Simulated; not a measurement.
## Geometry relaxation, with input and output: ZrS$_{2}$ (part 2 of 2)

The same run, continued: ZrS$_{2}$ (P-3m1, 3 atoms in the cell); DFT PBE+D3(BJ), scalar-relativistic, plane waves, PAW, no spin polarisation; cutoff 420 eV, 12×12×6 k-mesh, Gaussian smearing of 0.02 eV. The structure derives from a Materials Project entry.

Geometry of the input (Å; fractional positions):
```
3.6914  0.0000  0.0000
-1.8457  3.1968  0.0000
0.0000  0.0000  6.0411
Zr 0.0000  0.0000  0.0000
S  0.6667  0.3333  0.7621
S  0.3333  0.6667  0.2379
```

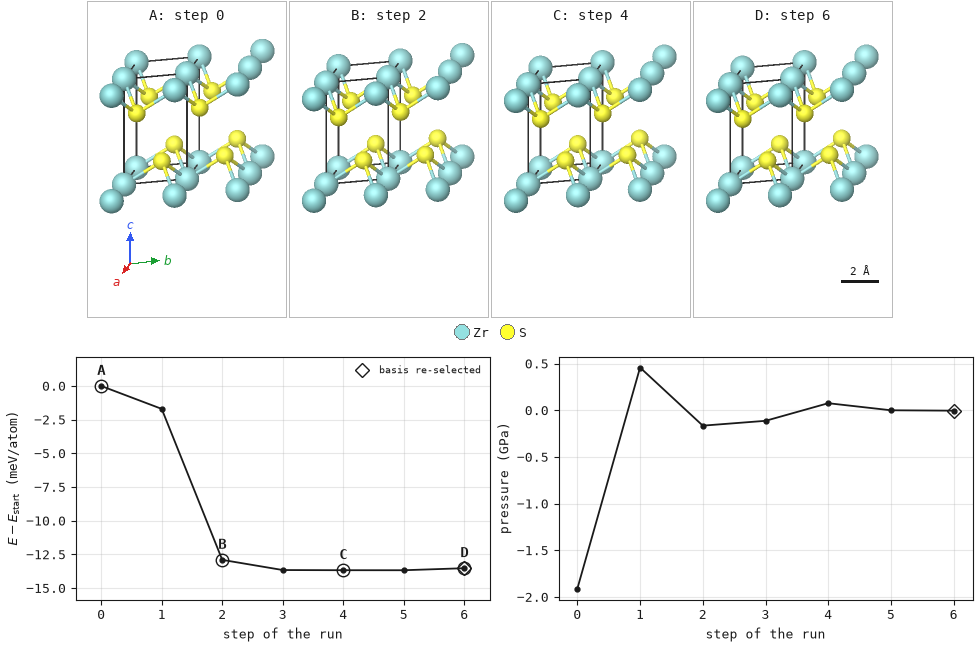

Figure 1. Frames of the relaxation (ball-and-stick view of the cell of the calculation, repeated 2 × 2 × 1, seen slightly off an axis) above the curves, on which the letters mark them (the first geometry is step 0 here and step 1 in the log).

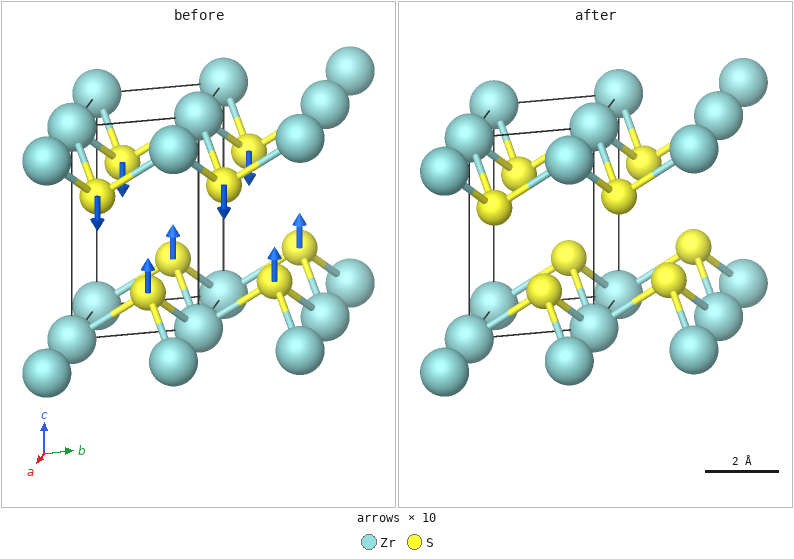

Figure 2. Before (left) and after (right) the relaxation, at one scale (ball-and-stick view of the cell of the calculation, repeated 2 × 2 × 1, seen slightly off an axis). The blue arrows give the displacements (without the part carried along by the change of the cell), magnified 10 times. The largest moves relative to the cell, 0.099 Å, are those of S2 and S3. Zr stays in place. The drawn cell changes as follows: a = b 3.691 → 3.635 Å (−1.5 %), c 6.041 → 5.721 Å (−5.3 %); the volume changes by −8.2 %. Among the contacts that change: Zr1–S2 2.571 → 2.557 Å. The space group stays P-3m1 (No. 164). Over 5 geometry steps the energy falls by 13.7 meV per atom. Largest force component: 0.058 eV/Å at the start, 0.00023 eV/Å at the end. Pressure: −1.91 GPa at the start and 0.00 GPa at the end. A last SCF at the same geometry on a re-selected plane-wave basis shifts the energy by +0.2 meV per atom. (Atoms are counted from 1 in the order of the input.)

```
basis re-selected at this cell: Δ(F+E_penalty+E_count) = +4.521e-4 eV, ΔP = -0.004 GPa vs the last step (what re-selecting the basis moved, of the pressure what is left beyond the Pulay correction that the steps carried, after the strain that the cell walked since its last selection, with what the two solves' SCF thresholds leave and, on support functions, any second-order correction that the steps lacked; it is no measure of the basis error at this ecutwfc). The dense FFT grid was sized anew with the basis: this SCF ran on 25×25×40 points, the steps before it on 25×25×45, so part of this shift can come from that change (see relax.cell in the input reference). This SCF's stress stands 6.25e-3 GPa from its target on what of the cell is left free (relax.cell.stress_tol is 5.00e-2 GPa) and its largest allowed force component is 2.35e-4 eV/Å (relax.f_tol is 5.00e-3 eV/Å): within both
SCF converged after 5 iterations
Free energy (F): -5993.669224 eV
Harris-Foulkes:  -5993.669224 eV  (|F-HF|=1.55e-11)
Internal energy: -5993.669224 eV  (E = F + TS)
E sigma→0 (E₀):  -5993.669224 eV
Fermi energy:    8.125246 eV
--- Per-component energies (eV) ---
  E_band       = -152.339820
  E_kinetic    = 547.686510
  E_local      = -1223.994566  (includes V_loc(G=0)·N_el)
  E_nonlocal   = 134.712013
  E_hartree    = 423.022382
  E_xc         = -357.272135
  E_vxc        = -367.528248  (∫ρ·V_xc dr)
  E_paw        = -4153.884276  (= ΣΔE_a)
  E_vpaw       = -89.260376  (= ΣTr[D̂ρ^β])
  E_aug_tail   = 0.000027  (compensation charges beyond the density's cutoff)
  E_ewald      = -1362.848912
  E_disp       = -1.090267  (pairwise vdW)
  E_smearing   = -0.000000  (= −TS)
  E_closure    = -0.000000  (closes the sum)
  Σ components = -5993.669224   (vs F -5993.669224, Δ=0.00e0)
--- Forces (eV/Å), atoms counted from 1 ---
  atom   1  Zr     0.00000000     0.00000000     0.00000000
  atom   2  S     -0.00000000     0.00000000    -0.00023495
  atom   3  S      0.00000000    -0.00000000     0.00023495
  max |Σ_I F_I| component: 1.05e-30 eV/Å
--- Stress (GPa, compression-positive) ---
       -0.002145      -0.000000      -0.000000
        0.000000      -0.002145       0.000000
       -0.000000       0.000000      -0.006254
  P = ⅓ Tr σ = -0.0035 GPa (-0.035 kbar)
--- Band table (eV; the first three rows and the last of 100) ---
  k-point 0: bands = ["-41.3106", "-19.3881", "-19.2250", "-19.2250", "-5.2271", "-3.5983", "2.9905", "4.8206", "4.8206", "7.5540", "7.5540", "7.7957", "9.2074", "9.2074", "9.9105", "12.4263"]
  k-point 1: bands = ["-41.3106", "-19.3884", "-19.2250", "-19.2250", "-5.1580", "-3.7154", "3.2258", "4.8352", "4.8352", "7.2862", "7.5013", "7.5013", "9.1947", "9.1947", "10.0863", "12.5510"]
  k-point 2: bands = ["-41.3106", "-19.3889", "-19.2250", "-19.2250", "-4.9793", "-3.9851", "3.8356", "4.8654", "4.8654", "6.3020", "7.3991", "7.3991", "9.1687", "9.1687", "10.2665", "12.8162"]
  k-point 99: bands = ["-41.2863", "-19.4227", "-19.4227", "-19.3157", "-3.8389", "-3.8389", "3.9906", "3.9906", "4.5712", "5.4463", "5.8040", "5.8040", "10.0232", "10.4592", "10.4592", "13.3690"]
--- Relaxed structure (6 steps of the walk, 6 accepted, 1 SCFs on fresh bases) ---
  F+E_penalty+E_count = -5993.66922412 eV   max|allowed force component| = 2.350e-4 eV/Å   (the final SCF, on the basis selected at the relaxed cell)
  cell:  # Å, volume = 65.4527 Å³
    - [3.6346710760972654, 0.0, -1.1430465318559076e-34]
    - [-1.8173355380486327, 3.1477174863007544, -6.377245346324151e-33]
    - [-1.8706357392688899e-34, -1.2159132305247786e-32, 5.72093415216301]
  atoms:
    - { symbol: Zr, position: [-6.863612681756473e-34, -2.075104553907703e-34, -7.657457869869937e-19] }
    - { symbol: S, position: [0.6666666666666665, 0.3333333333333333, 0.7446994448282521] }
    - { symbol: S, position: [0.3333333333333333, 0.6666666666666666, 0.25530055517174777] }
```

**Trajectory as extended XYZ (Å, eV, eV/Å), 7 frames, from step=1 to step=7**
```
3
Lattice="3.6914 0.0000 0.0000 -1.8457 3.1968 0.0000 0.0000 0.0000 6.0411" Properties=species:S:1:pos:R:3:forces:R:3 step=1 energy=-5993.62867 pressure_GPa=-1.91
Zr    0.0000    0.0000    0.0000    0.0000   0.0000   0.0000
S     1.8457    1.0656    4.6038    0.0000   0.0000  -0.0581
S     0.0000    2.1312    1.4372    0.0000   0.0000   0.0581
3
Lattice="3.5632 0.0000 0.0000 -1.7816 3.0859 0.0000 0.0000 0.0000 5.8089" Properties=species:S:1:pos:R:3:forces:R:3 step=2 energy=-5993.63377 pressure_GPa=0.46
Zr    0.0000    0.0000    0.0000    0.0000   0.0000   0.0000
S     1.7816    1.0286    4.2866    0.0000   0.0000   0.3386
S     0.0000    2.0572    1.5223    0.0000   0.0000  -0.3386
3
Lattice="3.6294 0.0000 0.0000 -1.8147 3.1432 0.0000 0.0000 0.0000 5.8133" Properties=species:S:1:pos:R:3:forces:R:3 step=3 energy=-5993.66737 pressure_GPa=-0.16
Zr    0.0000    0.0000    0.0000    0.0000   0.0000   0.0000
S     1.8147    1.0477    4.3466    0.0000   0.0000   0.0071
S     0.0000    2.0955    1.4667    0.0000   0.0000  -0.0071
3
Lattice="3.6348 0.0000 0.0000 -1.8174 3.1479 0.0000 0.0000 0.0000 5.7249" Properties=species:S:1:pos:R:3:forces:R:3 step=4 energy=-5993.66963 pressure_GPa=-0.11
Zr    0.0000    0.0000    0.0000    0.0000   0.0000   0.0000
S     1.8174    1.0493    4.2627    0.0000   0.0000   0.0201
S     0.0000    2.0986    1.4623    0.0000   0.0000  -0.0201
3
Lattice="3.6339 0.0000 0.0000 -1.8170 3.1471 0.0000 0.0000 0.0000 5.7195" Properties=species:S:1:pos:R:3:forces:R:3 step=5 energy=-5993.66967 pressure_GPa=0.08
Zr    0.0000    0.0000    0.0000    0.0000   0.0000   0.0000
S     1.8170    1.0490    4.2595    0.0000   0.0000  -0.0099
S     0.0000    2.0980    1.4600    0.0000   0.0000   0.0099
3
Lattice="3.6347 0.0000 0.0000 -1.8173 3.1477 0.0000 0.0000 0.0000 5.7209" Properties=species:S:1:pos:R:3:forces:R:3 step=6 energy=-5993.66968 pressure_GPa=0.00
Zr    0.0000    0.0000    0.0000    0.0000   0.0000   0.0000
S     1.8173    1.0492    4.2604    0.0000   0.0000   0.0000
S     0.0000    2.0985    1.4606    0.0000   0.0000   0.0000
3
Lattice="3.6347 0.0000 0.0000 -1.8173 3.1477 0.0000 0.0000 0.0000 5.7209" Properties=species:S:1:pos:R:3:forces:R:3 step=7 energy=-5993.66922 pressure_GPa=-0.00
Zr    0.0000    0.0000    0.0000    0.0000   0.0000   0.0000
S     1.8173    1.0492    4.2604    0.0000   0.0000  -0.0002
S     0.0000    2.0985    1.4606    0.0000   0.0000   0.0002
```

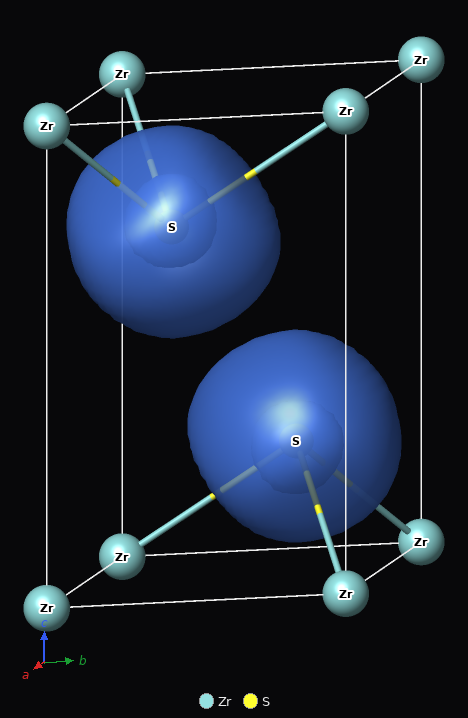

Figure 3. Isosurface of the ELF at 0.7 (blue), seen slightly off an axis. Only the valence region is drawn (cores and ρ < 0.01 e/Å³ removed). Sticks mark near contacts. The outline is the cell set on symmetry axes. Profiles from the grid: Zr–S (2.56 Å): the ELF is about 0.40 at the midpoint. The plotted fields are those of the smooth pseudo-waves, so they aren't physical inside the PAW spheres.

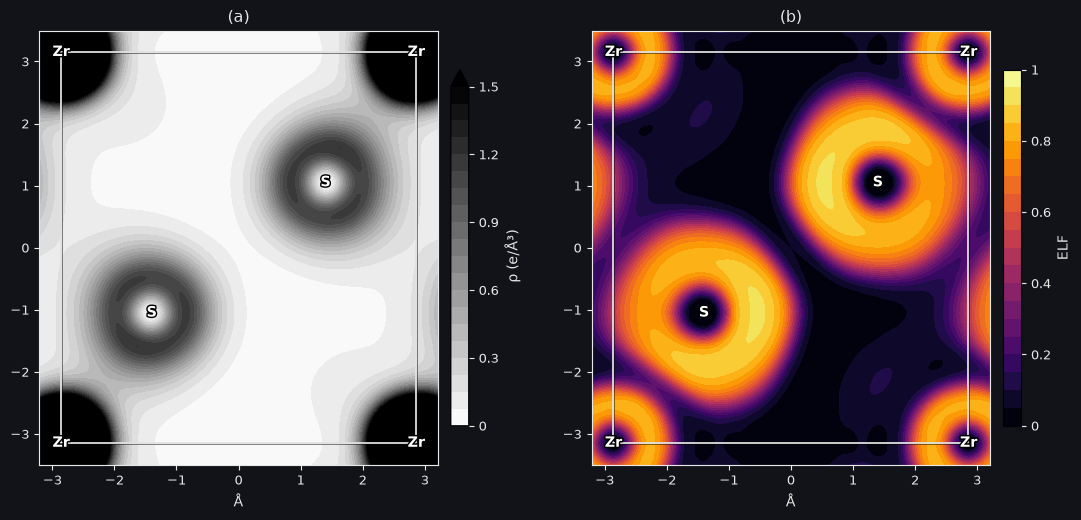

Figure 4. (a) valence electron density; (b) ELF on the (110) plane of the conventional cell. The section cuts through Zr and S sites. Zr–S (2.56 Å): ρ is about 0.44 e/Å³ halfway; the ELF is about 0.40 at the midpoint. Away from the nuclei the density in this plane falls to 0.01 e/Å³ at its lowest. The strong features right at Zr lie inside the PAW spheres (semicore, d or f shells) and say nothing about bonding.

Time and hardware: a run of the PBE+D3(BJ) cell relaxation behind this (3 atoms in its input) took 35 s (wall time) on one thread of Arm Neoverse V1. The command was `dft run input.yaml --threads 1 --pin off --max-ram 2560MiB --backend cpu --events-out ev --progress --plain --runs-dir out`. The host was shared, so the time is rough. The program was a development build.
